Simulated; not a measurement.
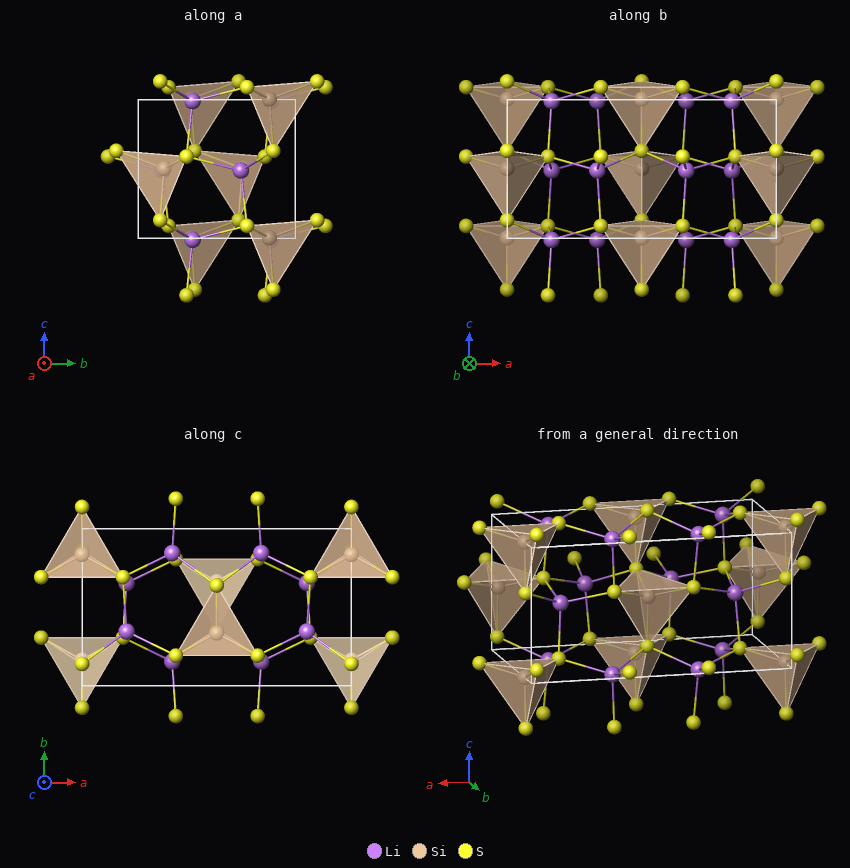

View along the a axis, along the b axis, along the c axis and from a general direction, drawn as a polyhedral model. Atoms at the boundary of the conventional unit cell (the box) are drawn once for each face, edge or corner they touch. Some neighbours outside the box are added.

Bonds are drawn for Li–S up to 3.03 Å, S–Si up to 2.51 Å (cut-off distances).

The composition is Li2SiS3.

**What does the coordination shell of Si look like?**

Four S in a distorted tetrahedral arrangement.

**How many neighbours does Li have, and of what kind?**

Each Li has four S in a distorted tetrahedral arrangement.

**How far does the bonding extend?**

With all bonds counted the structure is a three-dimensional framework. Leaving out the bonds to Li, what remains is SiS3 chains along [001].

**What are the polyhedra, and do they share corners, edges or faces?**

The polyhedra are SiS4 tetrahedra; they share corners.

Starting structure: a structure listed in the Materials Project. The final geometry of a relaxation with the program, DFT PBE, scalar-relativistic, plane waves, PAW is shown.

Cost: the PBE cell relaxation behind this (12 atoms in its input) took 96 s on one thread of Intel Xeon Platinum 8375C (Ice Lake), with a peak memory of 0.56 GiB. The command was `dft run input.yaml --threads 1 --pin off --max-ram 2560MiB --backend cpu --events-out ev --progress --plain --runs-dir out`. The host was shared with other jobs. The program was a development build.
